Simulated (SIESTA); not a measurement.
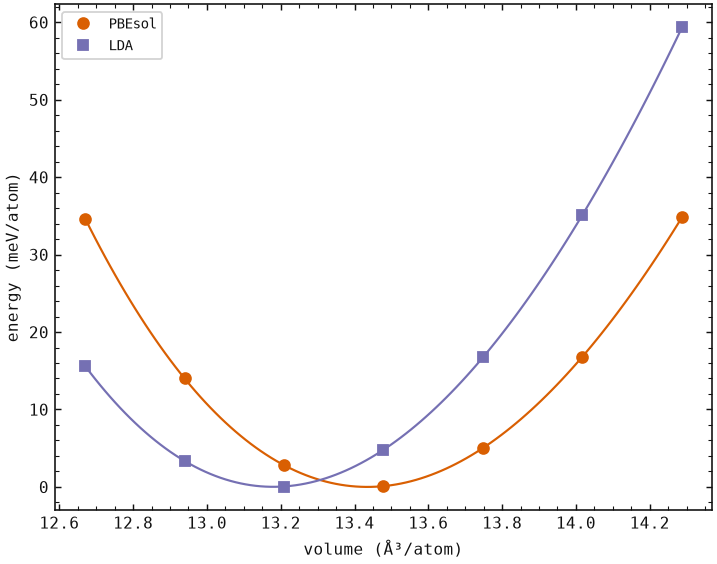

The plot gives the computed energy against volume, with one curve for each functional, for Si₂W (space group I4/mmm).

Method: DFT in numerical atomic orbitals with pseudopotentials, no spin polarisation; energies at scaled volumes of the given cell, shape and fractions fixed, counted from the fit's minimum, third-order Birch-Murnaghan fit (SIESTA 5.4.2). All runs: no spin polarisation.

| setting | value |
| --- | --- |
| k mesh | 12×12×12 |
| occupations | Fermi–Dirac |
| smearing width | 0.05 eV |
| potentials | PseudoDojo 0.4 standard, converted to PSML, two zetas on semicore shells |

Order the curves by fitted equilibrium volume, smallest first.

Answer. LDA 13.180, PBEsol 13.435 Å³/atom.

Order the curves by fitted bulk modulus, smallest first.

Answer. PBEsol 229.9, LDA 236.0 GPa.

Caveats: mulliken charges mean little with such far-reaching orbitals; short basis over semicore shells; the atomic fractions, and in a volume scan the shape, are frozen while scaling, which makes layered, chain and framework solids too stiff.

Cost: 15 of the runs behind this (SIESTA; inputs of 3 atoms) took 2 to 19 min of wall time each (median 2.7 min), on one thread of Arm Neoverse V2 or Intel Xeon 6975P-C (Granite Rapids). Of these: PBEsol single point (7 runs), 2 to 2.8 min each; LDA equation of state, 19 min. This isn't a like-for-like benchmark. The hosts were shared with other jobs.
